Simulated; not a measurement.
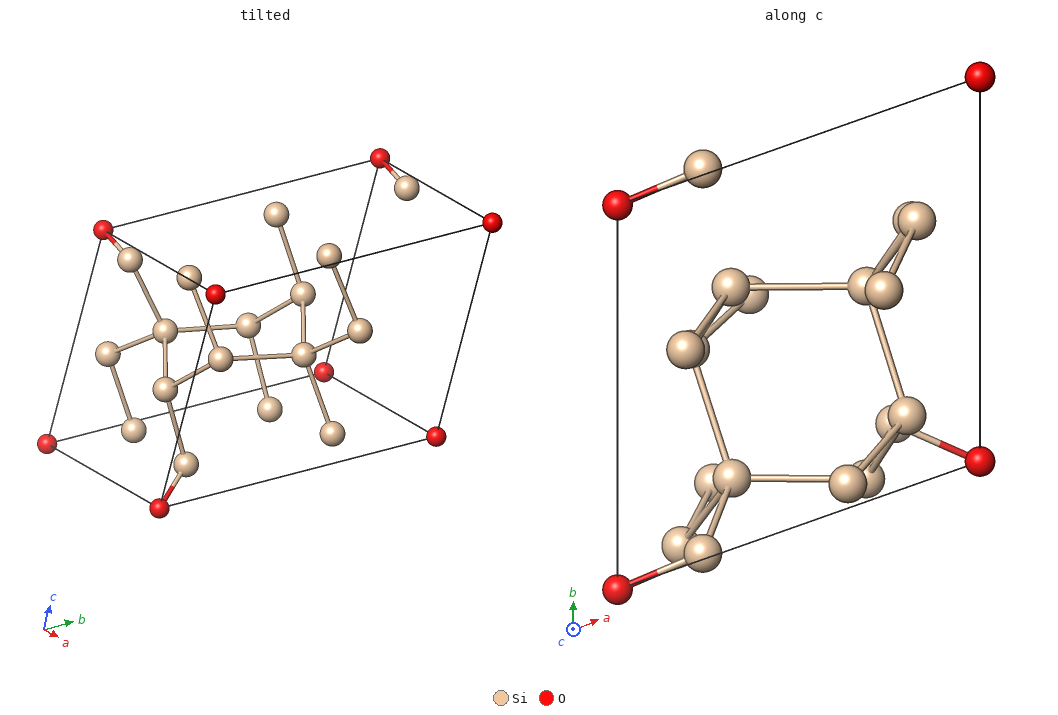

Crystal structure, ball-and-stick style, seen slightly off an axis and along the c axis. One simulation cell is outlined, and atoms on its boundary appear in each equivalent place.

The structure is one of Si₁₆O. There is no symmetry operation other than the lattice translations (P1). Counting shared atoms by their share gives 16 Si, 1 O, or 17 atoms. The neighbours of O are two Si in a bent arrangement. The bonds build a three-dimensional framework.

Origin of the cell: a structure listed in the Materials Project, repeated into a supercell with a point defect put in. Later steps of the study changed the cell or its atoms. The program was used for an electronic-structure calculation on it.

Cost: the PBEsol path search behind this (17 atoms in its input) took 2.5 min of wall time on 4 threads of Arm Neoverse V1, with a peak memory of 1.4 GiB. The host was shared, and the program was a development build.
